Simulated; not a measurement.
## Electronic structure of Dy in real space

The calculation's input:

```
crystal:
  lattice:
    - [3.5903, 0.0, 0.0]
    - [-1.79515, 3.1092910072, 0.0]
    - [0.0, 0.0, 5.6475]
  atoms:
    - { symbol: Dy, position: [0.6666666667, 0.3333333333, 0.75], spin: 5.0 }
    - { symbol: Dy, position: [0.3333333333, 0.6666666667, 0.25], spin: 5.0 }
hamiltonian:
  xc: pbe
  pseudopotentials: { kind: paw }
magnetization:
  spin_polarized: true
kpoints:
  mp_grid: { grid: [9, 9, 5] }
scf:
  occupations: { method: fermi_dirac, width: 0.05 }
output:
  forces: true
  stress: true
  eigenvalues: true
  write_density: true
  write_potential: true
  elf: true
  volumetric_format: npy
```

Run with:

```sh
dft run input.yaml --threads 2 --pin off --max-ram 5120MiB --backend cpu --events-out ev --progress --plain --runs-dir out
```

Below, planes, directions and counts refer to the conventional cell (a = 3.59 Å, b = 3.59 Å, c = 5.65 Å, α = 90.00°, β = 90.00°, γ = 120.00°).

Space group P6₃/mmc; computed pressure about 2 GPa in this cell; the SCF solution may not be the lowest one; no Hubbard U on the f states and no spin–orbit coupling; the program warned that a lower state may break the symmetry and an open shell was started evenly filled; spin-polarised.

Level of theory: Kohn-Sham DFT of a periodic cell, PBE, built-in PAW.

The density is the valence pseudo-density of a PAW calculation; it isn't the true density close to the nuclei.

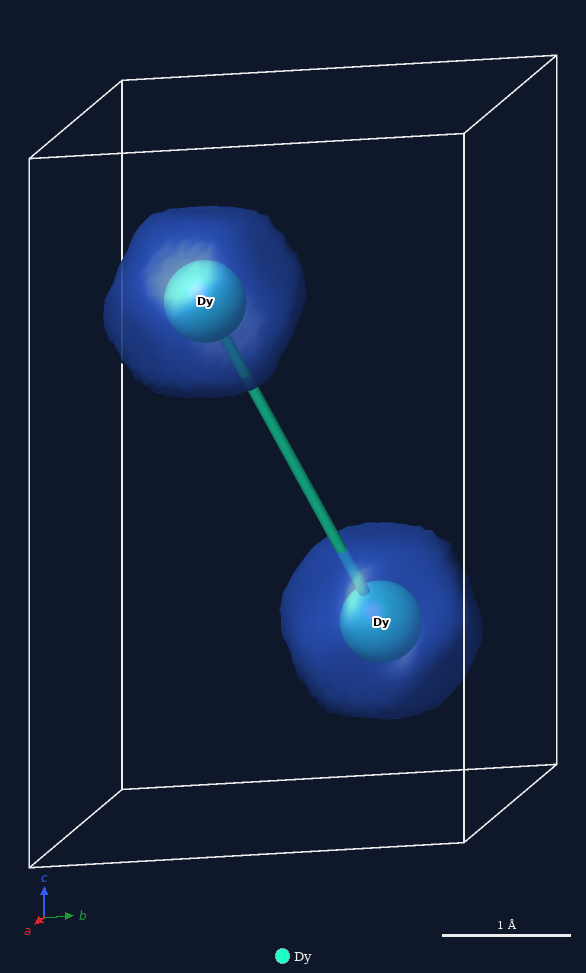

Figure 1. Isosurfaces of the spin density at +0.3 (blue) and −0.3 e/Å³ (red), seen slightly off an axis. Sticks mark near contacts.

> Which atoms carry the moments, and with what signs?

The largest spin moments sit on Dy: +4.6 μB (×2) in one cell of 2 atoms: parallel moments (a ferromagnetic arrangement) in this solution. The cell of the calculation (2 atoms) carries 9.4 μB of net spin moment. Only one sign reaches the isovalue.

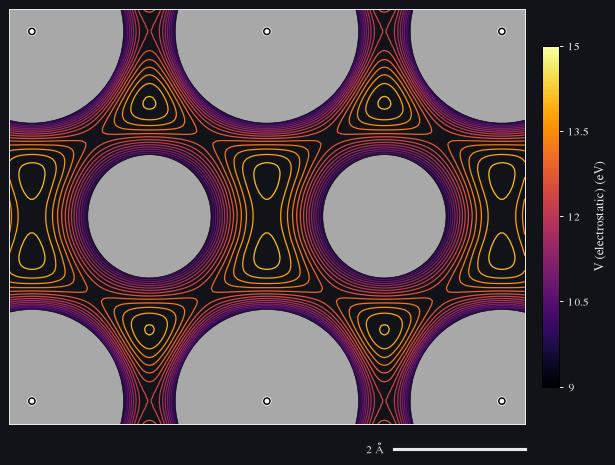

Figure 2. Electrostatic potential energy of an electron on the (100) plane of the conventional cell. Circles mark the nuclei in the plane (Dy). Grey discs cover the atomic cores.

> What does the map show?

Atoms in the plane: Dy. Outside the cores the potential energy rises away from the atoms and is highest about 2.1 Å from the nearest atoms; its zero is arbitrary.

Cost: the PBE single point behind this (2 atoms in its input) took 44 s of wall time on 2 threads of AMD EPYC 9R45 (Zen 5), with a peak memory of 0.63 GiB. The host was shared with other jobs. The program was a development build.
